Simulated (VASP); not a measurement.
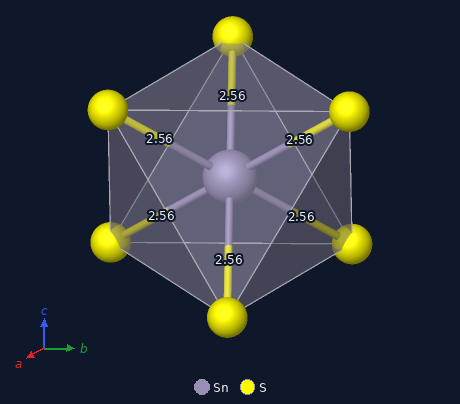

Coordination of Sn in SnS₂ (P-3m1); bond lengths in Å. Shape measures S are computed against regular polyhedra or, for capped shapes, the nearer of the equal-edge and equal-bond forms. Origin: an entry of the Crystallography Open Database, as set up for an electronic-structure calculation.

Q: What geometry does the central atom have?

A: SnS6: an essentially ideal octahedron (coordination number 6, S = 0.00; next best trigonal prism, S = 16.7).

Q: Does the central atom sit at the centroid of its ligands?

A: Yes, to within 0.01 Å; the site symmetry is -3m.

The PBEsol single point behind this (3 atoms in its input) needed 36 s of wall time on one MPI rank of Intel Xeon Platinum 8488C (Sapphire Rapids). The command was `mpirun -np 1 vasp_std > vasp.out`. The host was shared with other jobs.
